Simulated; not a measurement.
Consider YCuTe2.

Space group P3m1. Spin-orbit coupling, left out here, splits and shifts the levels of such heavy elements, by tenths of an eV up to several eV. The cell comes from a database of computed structures, not from a measurement.

```yaml
crystal:
  lattice:
    - [4.35820, 0.00000, 0.00000]
    - [-2.17910, 3.77432, 0.00000]
    - [0.00000, 0.00000, 6.90057]
  atoms:
    - { symbol: Y, position: [0.00000, 0.00000, 0.99056] }
    - { symbol: Cu, position: [0.33333, 0.66667, 0.36533] }
    - { symbol: Te, position: [0.33333, 0.66667, 0.74514] }
    - { symbol: Te, position: [0.66667, 0.33333, 0.26497] }
```

Theory: DFT PBE, scalar-relativistic, plane waves, PAW.

Q: Which states lie at the band edges, or at the Fermi level if it is a metal?

A: It is gapped, with a Kohn–Sham gap of 0.61 eV on the k-point mesh.
The top of the valence band: Te 5p (70 %) and Cu 3d (20 %) by Löwdin projection on a minimal orbital set; in space Te about 65 %, Cu about 30 % and Y little.
The bottom of the conduction band: Y 4d (75 %) and Te 5p (10 %) by Löwdin projection on a minimal orbital set; in space Te about 50 %, Y about 40 % and Cu about 15 %. The two measures disagree here: the projection uses a minimal set of atomic orbitals, while the spatial cells share out diffuse density by volume.

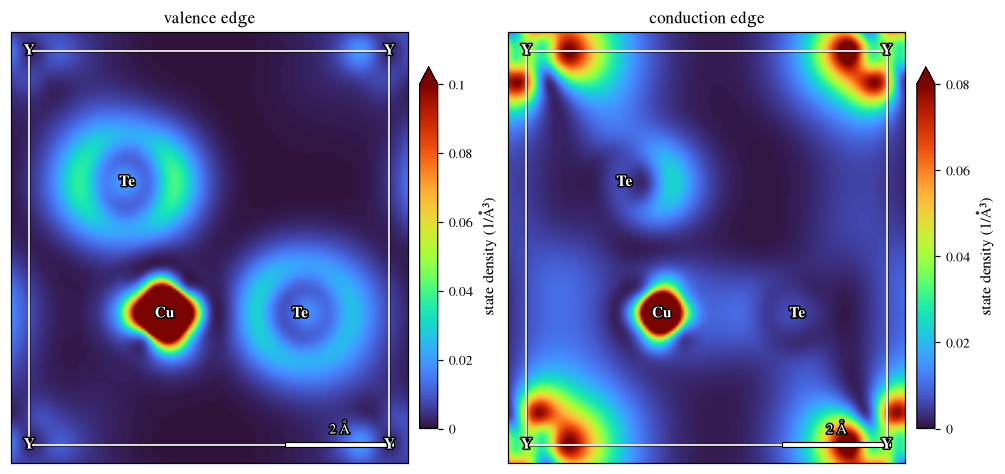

Computed densities of these states (windows −0.6 to 0.0 eV and +0.6 to +1.2 eV about the valence-band maximum) on the (110) plane of the conventional cell.

Core electrons are frozen (PAW), so the fields are smoothed inside the atomic spheres.

Cost: of two timed runs behind this (inputs of 4 atoms), the shorter took 17 s of wall time and the longer 57 s, on one thread of Intel Xeon Platinum 8488C (Sapphire Rapids). Launch command: `dft run input.yaml --threads 1 --pin off --max-ram 2560MiB --backend cpu --events-out ev --progress --plain --runs-dir out`. The hosts were shared with other jobs. The program was a development build.
